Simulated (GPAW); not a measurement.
# MnPd (P4/mmm) in GPAW: convergence with plane-wave cutoff (eV)

Aim: find how far plane-wave cutoff (eV) must go before the results for MnPd settle, at PBE. This setting moves, with any that are tied to it; all else stays.

Everything below comes from runs of GPAW 26.7.0. Logs are shortened: lines on timing, memory, paths and dates and some standing lists are left out, and cuts for length are marked. The log counts tension as positive stress, the text compression.

## Step 1: Starting point

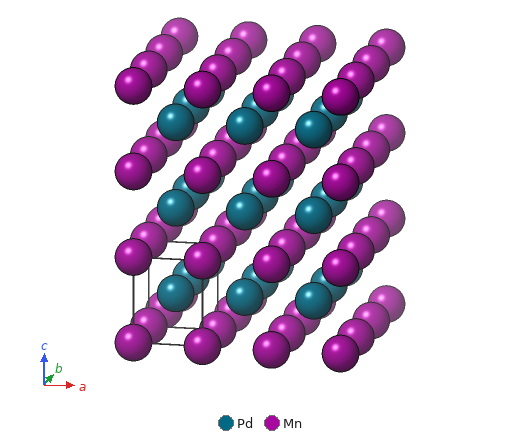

The structure, seen slightly off an axis (palladium blue, manganese purple).

## Step 2: With plane-wave cutoff (eV) 240

File run.py:

```python
import numpy as np
from ase.dft.bandgap import bandgap
from ase.io import read, write
from ase.units import GPa
from gpaw import GPAW, PW
from gpaw.hyperfine import hyperfine_parameters

atoms = read('MnPd.xyz')
atoms.set_initial_magnetic_moments([0.0, 4.0])

calc = GPAW(mode=PW(240),
            xc='PBE',
            kpts={'size': (9, 9, 8), 'gamma': True},
            occupations={'name': 'fermi-dirac', 'width': 0.05},
            setups={'Mn': 'v3'},
            nbands=-14,
            convergence={'density': 1e-05, 'energy': 1e-05},
            maxiter=150,
            txt='gpaw.txt')
atoms.calc = calc
energy = atoms.get_potential_energy()
forces = atoms.get_forces()
stress = atoms.get_stress()
calc.write('gs.gpw')
write('result.traj', atoms)
print(f'Energy: {energy:.6f} eV')
print('Forces (eV/A):')
print(forces.round(4))
print('Stress (GPa):', (stress / GPa).round(3))
print('Moments:', calc.get_magnetic_moments().round(3))
print('Fermi level:', round(calc.get_fermi_level(), 4), 'eV')
print(f'Gap: {bandgap(calc)[0]:.4f} eV, direct: {bandgap(calc, direct=True)[0]:.4f} eV')

mu_N = 3.15245125e-8  # eV/T
for core in (False, True):
    try:
        A = hyperfine_parameters(calc, exclude_core=not core)
    except AssertionError:
        print('The core levels were not found')
        break
    for a, A_vv in zip(atoms, A):
        iso = np.trace(A_vv) / 3
        dip = np.linalg.eigvalsh(A_vv - iso * np.eye(3))
        print('with core' if core else 'valence', a.symbol, f'contact field {iso / (2 * mu_N):.3f} T, dipolar',
              *(dip / (2 * mu_N)).round(3), 'T')
```

File MnPd.xyz:

```xyz
2
Lattice="2.8770000000 0.0000000000 0.0000000000 0.0000000000 2.8770000000 0.0000000000 0.0000000000 0.0000000000 3.5850000000" Properties=species:S:1:pos:R:3 pbc="T T T"
Pd     1.4385000000      1.4385000000      1.7925000000
Mn     0.0000000000      0.0000000000      0.0000000000
```

Potentials or basis: GPAW PAW data sets (gpaw-data 1.2.1), newer versions, pw.

Started as:

```sh
$ OMP_NUM_THREADS=1 python run.py
```

Wall time 44 s (1 thread of AMD EPYC 7R43 (Zen 3), shared host); peak memory 0.13 GiB.

Results:

```yaml
Free_energy: -8.8097 eV
Pressure: -151.8 GPa
Band_gap_on_the_k_mesh: none (metal or under the smearing width)
Net_moment: 4.39 μB per cell
Site_moments: Pd +0.35; Mn +3.80 μB
```

## Step 3: With plane-wave cutoff (eV) 300

run.py: that of step 2 with these lines changed.

```diff
@@ -10,3 +10,3 @@
 
-calc = GPAW(mode=PW(240),
+calc = GPAW(mode=PW(300),
             xc='PBE',
```

MnPd.xyz is that of step 2.

Potentials or basis: GPAW PAW data sets (gpaw-data 1.2.1), newer versions, pw.

Started as:

```sh
$ OMP_NUM_THREADS=1 python run.py
```

Wall time 54 s (1 thread of AMD EPYC 7R43 (Zen 3), shared host); peak memory 0.15 GiB.

Results:

```yaml
Free_energy: -12.8251 eV
Pressure: -11.8 GPa
Band_gap_on_the_k_mesh: none (metal or under the smearing width)
Net_moment: 4.38 μB per cell
Site_moments: Pd +0.35; Mn +3.71 μB
```

## Step 4: With plane-wave cutoff (eV) 370

run.py: that of step 3 with these lines changed.

```diff
@@ -10,3 +10,3 @@
 
-calc = GPAW(mode=PW(300),
+calc = GPAW(mode=PW(370),
             xc='PBE',
```

MnPd.xyz is that of step 3.

Started as:

```sh
$ OMP_NUM_THREADS=1 python run.py
```

It took 67 s on 1 thread of AMD EPYC 7R43 (Zen 3), shared host; peak memory 0.16 GiB.

Results:

```
Free energy            : -13.1685 eV
Pressure               : 0.3 GPa
Band gap on the k mesh : none (metal or under the smearing width)
Net moment             : 4.38 μB per cell
Site moments           : Pd +0.35; Mn +3.70 μB
```

## Step 5: With plane-wave cutoff (eV) 450

run.py: that of step 4 with these lines changed.

```diff
@@ -10,3 +10,3 @@
 
-calc = GPAW(mode=PW(370),
+calc = GPAW(mode=PW(450),
             xc='PBE',
```

MnPd.xyz is that of step 4.

Started as:

```sh
$ OMP_NUM_THREADS=1 python run.py
```

It took 82 s on 1 thread of AMD EPYC 7R43 (Zen 3), shared host; peak memory 0.19 GiB.

It converged, with:

* Free energy: -13.3731 eV
* Pressure: -0.9 GPa
* Band gap on the k mesh: none (metal or under the smearing width)
* Net moment: 4.38 μB per cell
* Site moments: Pd +0.35; Mn +3.71 μB

## Step 6: With plane-wave cutoff (eV) 530

run.py: that of step 5 with these lines changed.

```diff
@@ -10,3 +10,3 @@
 
-calc = GPAW(mode=PW(450),
+calc = GPAW(mode=PW(530),
             xc='PBE',
```

MnPd.xyz is that of step 5.

Potentials or basis: GPAW PAW data sets (gpaw-data 1.2.1), newer versions, pw.

Started as:

```sh
$ OMP_NUM_THREADS=1 python run.py
```

Wall time 81 s (1 thread of AMD EPYC 7R43 (Zen 3), shared host); peak memory 0.21 GiB.

It converged, with:

- Free energy: -13.5371 eV
- Pressure: 0.5 GPa
- Band gap on the k mesh: none (metal or under the smearing width)
- Net moment: 4.38 μB per cell
- Site moments: Pd +0.35; Mn +3.71 μB

## Step 7: With plane-wave cutoff (eV) 600

run.py: that of step 6 with these lines changed.

```diff
@@ -10,3 +10,3 @@
 
-calc = GPAW(mode=PW(530),
+calc = GPAW(mode=PW(600),
             xc='PBE',
```

MnPd.xyz is that of step 6.

Started as:

```sh
$ OMP_NUM_THREADS=1 python run.py
```

Wall time 3 min (1 thread of AMD EPYC 7R43 (Zen 3), shared host); peak memory 0.22 GiB.

Results (log left out):

```yaml
Free_energy: -13.6048 eV
Pressure: 2.0 GPa
Band_gap_on_the_k_mesh: none (metal or under the smearing width)
Net_moment: 4.38 μB per cell
Site_moments: Pd +0.35; Mn +3.72 μB
```

## Step 8: With plane-wave cutoff (eV) 720

run.py: that of step 7 with these lines changed.

```diff
@@ -10,3 +10,3 @@
 
-calc = GPAW(mode=PW(600),
+calc = GPAW(mode=PW(720),
             xc='PBE',
```

MnPd.xyz is that of step 7.

Potentials or basis: GPAW PAW data sets (gpaw-data 1.2.1), newer versions, pw.

Started as:

```sh
$ OMP_NUM_THREADS=1 python run.py
```

gpaw.txt:

```text
__  _  _
 | _ |_)|_||  |
 |__||  | ||/\| - 26.7.0

Input parameters:
  mode=PW(ecut=720.0),
  convergence={'density': 1e-05, 'energy': 1e-05},
  kpts=MonkhorstPack(size=(9, 9, 8), gamma=True),
  maxiter=150,
  nbands=-14,
  occupations=Occupations(name='fermi-dirac', width=0.05),
  setups={'Mn': 'v3'},
  xc=XC(name='PBE')

Diagonalizing LCAO Hamiltonian
Converting LCAO to pw mode
   .------.
  /|      |
 * |      |
 | |  Pd  |
 | .------.
 |/      /
 Mn-----*

Atoms  # Å, Bohr magnetons
|   | symbol |        x |        y |        z |    initial magnetic moments |
|---|--------|----------|----------|----------|-----------------------------|
| 0 |     Pd | 1.438500 | 1.438500 | 1.792500 | ( 0.0000,  0.0000,  0.0000) |
| 1 |     Mn | 0.000000 | 0.000000 | 0.000000 | ( 0.0000,  0.0000,  4.0000) |

Unit cell  # Å
| periodic |        x |        y |        z |  lengths |    angles |
|----------|----------|----------|----------|----------|-----------|
|      yes | 2.877000 | 0.000000 | 0.000000 | 2.877000 | 90.000000 |
|      yes | 0.000000 | 2.877000 | 0.000000 | 2.877000 | 90.000000 |
|      yes | 0.000000 | 0.000000 | 3.585000 | 3.585000 | 90.000000 |

Number of symmetries: 16
Symmetry operations  # r_c * U_cc + t_c -> r_c
|    | kind |            matrix            |
|----|------|------------------------------|
|  0 |  E   |  1, 0, 0,  0, 1, 0,  0, 0, 1 |
|  1 |  σ   |  1, 0, 0,  0, 1, 0,  0, 0,-1 |
|  2 |  σ   |  1, 0, 0,  0,-1, 0,  0, 0, 1 |
|  3 |  C2  |  1, 0, 0,  0,-1, 0,  0, 0,-1 |
|  4 |  σ   |  0, 1, 0,  1, 0, 0,  0, 0, 1 |
|  5 |  C2  |  0, 1, 0,  1, 0, 0,  0, 0,-1 |
|  6 |  C4  |  0, 1, 0, -1, 0, 0,  0, 0, 1 |
|  7 |  S4  |  0, 1, 0, -1, 0, 0,  0, 0,-1 |
|  8 |  C4  |  0,-1, 0,  1, 0, 0,  0, 0, 1 |
|  9 |  S4  |  0,-1, 0,  1, 0, 0,  0, 0,-1 |
| 10 |  σ   |  0,-1, 0, -1, 0, 0,  0, 0, 1 |
| 11 |  C2  |  0,-1, 0, -1, 0, 0,  0, 0,-1 |
| 12 |  σ   | -1, 0, 0,  0, 1, 0,  0, 0, 1 |
| 13 |  C2  | -1, 0, 0,  0, 1, 0,  0, 0,-1 |
| 14 |  C2  | -1, 0, 0,  0,-1, 0,  0, 0, 1 |
| 15 |  i   | -1, 0, 0,  0,-1, 0,  0, 0,-1 |

BZ-sampling:
  Number of BZ points: 648
  Number of IBZ points: 75

  Monkhorst-Pack size: [9, 9, 8]
  Monkhorst-Pack shift: [0.0, 0.0, 0.0625]

K-points  # in reciprocal-cell coordinates
|     |                                coordinates |     weight |
|-----|--------------------------------------------|------------|
|   0 | (  0.00000000,   0.00000000,   0.00000000) | 0.00154321 |
|   1 | (  0.00000000,   0.00000000,   0.12500000) | 0.00308642 |
|   2 | (  0.00000000,   0.00000000,   0.25000000) | 0.00308642 |
|   3 | (  0.00000000,   0.00000000,   0.37500000) | 0.00308642 |
|   4 | (  0.00000000,   0.00000000,   0.50000000) | 0.00154321 |
|   5 | (  0.11111111,   0.00000000,   0.00000000) | 0.00617284 |
|   6 | (  0.11111111,   0.00000000,   0.12500000) | 0.01234568 |
|   7 | (  0.11111111,   0.00000000,   0.25000000) | 0.01234568 |
|   8 | (  0.11111111,   0.00000000,   0.37500000) | 0.01234568 |
|   9 | (  0.11111111,   0.00000000,   0.50000000) | 0.00617284 |
| ... |                                            |            |
|  74 | (  0.44444444,   0.44444444,   0.50000000) | 0.00617284 |

Plane wave coefficients: 1318
Cutoff: 720.0 eV

Spin-components: 2 (collinear spins)
Bands:           31
Projectors:      12
Spin-degeneracy: 1
Datatype:        complex128

Parallelization:
  kpt:    1
  domain: 1
  band:   1

Density:
  Valence electrons: 31.0
  Components: 2
  Grid points: [18 18 24]
  Charge: 0.0  # |e|

Potential:
  Grid points: [18 18 24]

species:
  Pd:
    name:    Palladium
    Z:       46.0
    valence: 16
    core:    30
    charge:  0.0  # [|e|]
    compensation charges:
      type: gauss
      rc: 0.38  # [Å]
      lmax: 2
    cutoffs:
      filter: 2.38  # [Å]
      core: 2.28  # [Å]
    projectors
    | kind |    occ | energy [eV] | rcut [Å] |
    |------|--------|-------------|----------|
    |   5s |  0.000 |      -3.315 |    1.228 |
    |   4p |  6.000 |     -51.209 |    1.360 |
    |   5p |  0.000 |      -0.314 |    1.360 |
    |   4d | 10.000 |      -4.047 |    1.228 |
    |    s |        |      23.896 |    1.228 |
    |    d |        |      23.165 |    1.228 |

    Using partial waves for Pd as LCAO basis

  Mn:
    name:    Manganese
    Z:       25.0
    valence: 15
    core:    10
    charge:  0.0  # [|e|]
    compensation charges:
      type: gauss
      rc: 0.29  # [Å]
      lmax: 2
    cutoffs:
      filter: 1.85  # [Å]
      core: 0.87  # [Å]
    projectors
    | kind |    occ | energy [eV] | rcut [Å] |
    |------|--------|-------------|----------|
    |   3s |  2.000 |     -85.879 |    1.005 |
    |   4s |  2.000 |      -5.107 |    1.005 |
    |   3p |  6.000 |     -54.593 |    0.953 |
    |   4p |  0.000 |      -1.370 |    0.953 |
    |   3d |  5.000 |      -6.771 |    1.058 |
    |    d |        |      20.441 |    1.058 |

    Using partial waves for Mn as LCAO basis

Reference energy: -168746.137422  # eV

eigensolver:
  PPCG
  Converge bands: occupied
  niter=2

density mixing:
  MSR1-Mixer
  Pratt-step length: 0.05
  Maximum mixing coefficient: 0.75
  Old densities: 10
  SVD Regularization: 0.005
  Good broyden scale: 1.0
  Trust region scale: 1.0
  Backstep threshold: 4.0
  History deletion threshold: 6.0
  Fourier metric: weight=20.0, sigma=0.015

occupation numbers:
  Fermi-Dirac:
    width: 0.0500  # eV

poisson solver:
  ecut: 5760.0  # eV

xc functional:
  name: PBE with 2 nearest neighbor stencil

convergence criteria:
- Maximum integral of absolute [dens]ity change: 1e-05 electrons / valence electron
- Maximum [total energy] change in last 3 cyles: 1e-05 eV / valence electron
- Maximum integral of absolute [eigenst]ate change: 4e-08 eV^2 / valence electron
maximum number of iterations: 150

SCF iterations
|iter     | |      energy | eigst |  dens |  magmom |
|---------|-|-------------|-------|-------|---------|
|iter:   1| |  -19.905291 | +0.07 |       |  +4.0054|
|iter:   2| |  -14.496486 | -1.39 | -0.53 |  +3.8962|
|iter:   3| |  -14.003294 | -2.56 | -1.06 |  +3.9085|
|iter:   4| |  -13.649479 | -1.97 | -1.19 |  +3.9764|
|iter:   5| |  -13.626341 | -2.69 | -1.48 |  +4.0353|
|iter:   6| |  -13.613141 | -3.30 | -1.57 |  +4.1175|
|iter:   7| |  -13.636471 | -2.81 | -1.74 |  +4.3355|
|iter:   8| |  -13.630822 | -3.74 | -2.07 |  +4.3918|
|iter:   9| |  -13.629696 | -4.18 | -2.54 |  +4.3763|
|iter:  10| |  -13.629750 | -5.69 | -2.91 |  +4.3760|
|iter:  11| |  -13.629740c| -5.85 | -3.08 |  +4.3773|
|iter:  12| |  -13.629734c| -6.48 | -3.47 |  +4.3799|
|iter:  13| |  -13.629733c| -7.67c| -4.19 |  +4.3803|
|iter:  14| |  -13.629732c| -7.89c| -4.72 |  +4.3805|
|iter:  15| |  -13.629732c| -8.26c| -5.14c|  +4.3806|

Converged in 15 steps
Energy contributions relative to reference atoms: (reference = -168746.137422)

Energy contributions:
  Kinetic:           3.275321
  Coulomb:          -6.021844
  Zero:             -0.054508
  External:          0.000000
  Xc:              -10.825536
  Entropy:          -0.006331
  Spinorbit:         0.000000
  ----------------------------
  Free energy:     -13.632898
  Extrapolated:    -13.629732

dipole moment: (-11.644802, -11.644802, -14.510467)  # |e|*Ang

Total magnetic moment: (0.000000, 0.000000, 4.380607)

Local magnetic moments
|        x |        y |        z |
|----------|----------|----------|
| 0.000000 | 0.000000 | 0.349256 |  # Pd   0
| 0.000000 | 0.000000 | 3.715641 |  # Mn   1

Fermi level: 9.924
Eigenvalues  # (at kpt = [0.000, 0.000, 0.000])
| band index |      eig [eV] | occ [0-1] |      eig [eV] | occ [0-1] |
|------------|---------------|-----------|---------------|-----------|
|          0 |       -71.197 |     1.000 |       -66.940 |     1.000 |
|        ... |               |           |               |           |
|          8 |         4.541 |     1.000 |         5.324 |     1.000 |
|          9 |         4.752 |     1.000 |         5.463 |     1.000 |
|         10 |         6.714 |     1.000 |         7.628 |     1.000 |
|         11 |         6.714 |     1.000 |         7.628 |     1.000 |
|         12 |         7.459 |     1.000 |         8.456 |     1.000 |
|         13 |         7.715 |     1.000 |        10.579 |     0.000 |
|         14 |         8.467 |     1.000 |        11.462 |     0.000 |
|         15 |         9.121 |     1.000 |        12.419 |     0.000 |
|         16 |         9.389 |     1.000 |        12.450 |     0.000 |
|         17 |         9.389 |     1.000 |        12.450 |     0.000 |
|         18 |        13.753 |     0.000 |        14.283 |     0.000 |
|         19 |        20.344 |     0.000 |        20.962 |     0.000 |
|         20 |        20.344 |     0.000 |        20.962 |     0.000 |
|         21 |        20.706 |     0.000 |        21.979 |     0.000 |
|         22 |        26.259 |     0.000 |        27.638 |     0.000 |
|        ... |               |           |               |           |
|         30 |        37.055 |     0.000 |        38.074 |     0.000 |

No gap
No difference between direct/indirect transitions

Forces  # eV/Ang
|       x |       y |       z |
|---------|---------|---------|
| 0.00000 | 0.00000 | 0.00000 |  # Pd   0
| 0.00000 | 0.00000 | 0.00000 |  # Mn   1

Stress tensor  # eV/Ang^3
|         x |         y |        z |
|-----------|-----------|----------|
| -0.029500 |  0.000000 | 0.000000 |
|  0.000000 | -0.029500 | 0.000000 |
|  0.000000 |  0.000000 | 0.001657 |

# Writing to gs.gpw (mode='')
```

stdout:

```text
Energy: -13.629732 eV
Forces (eV/A):
[[0. 0. 0.]
 [0. 0. 0.]]
Stress (GPa): [-4.726 -4.726  0.266  0.     0.     0.   ]
Moments: [0.349 3.716]
Fermi level: 9.9243 eV
Gap: 0.0000 eV, direct: 0.0000 eV
valence Pd contact field -44.604 T, dipolar -1.013 -1.013 2.025 T
valence Mn contact field 136.089 T, dipolar -0.114 0.057 0.057 T
with core Pd contact field -53.968 T, dipolar -1.013 -1.013 2.025 T
with core Mn contact field 56.841 T, dipolar -0.114 0.057 0.057 T
```

Wall time 2.7 min (1 thread of AMD EPYC 7R43 (Zen 3), shared host); peak memory 0.26 GiB.

Results:

```
Free energy            : -13.6329 eV
Pressure               : 3.1 GPa
Band gap on the k mesh : none (metal or under the smearing width)
Net moment             : 4.38 μB per cell
Site moments           : Pd +0.35; Mn +3.72 μB
```

## Step 9: The series at a glance

| plane-wave cutoff (eV) | energy less the tightest run, at zero smearing (meV/atom) | pressure (GPa) | largest site moment (μB) | SCF cycles | CPU time (s) | peak memory (GiB) |
| --- | --- | --- | --- | --- | --- | --- |
| 240 | 2411.63 | -151.77 | 3.80 | 15 | 44 | 0.13 |
| 300 | 403.92 | -11.79 | 3.71 | 15 | 54 | 0.15 |
| 370 | 232.21 | 0.30 | 3.70 | 15 | 67 | 0.16 |
| 450 | 129.89 | -0.92 | 3.71 | 15 | 82 | 0.19 |
| 530 | 47.88 | 0.46 | 3.71 | 15 | 81 | 0.21 |
| 600 | 14.03 | 1.99 | 3.72 | 15 | 180 | 0.22 |
| 720 | 0.00 | 3.06 | 3.72 | 15 | 160 | 0.26 |

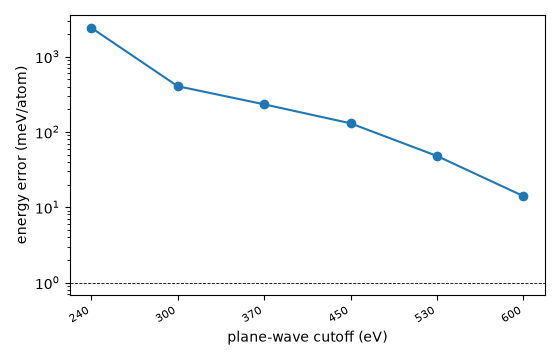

Size of the energy error against the tightest run, which is left out; errors under 0.01 meV/atom are drawn at 0.01, and the dashed line marks 1 meV/atom.

Against the tightest run, the largest site moment stays within 0.02 μB from 300 on. Not settled before the last step: the energy (to 1 meV/atom), the pressure (to 0.1 GPa). The tightest run that finished is the yardstick and may itself not be fully converged.

Caveats: the dipolar part lacks the spin inside other atoms' spheres.
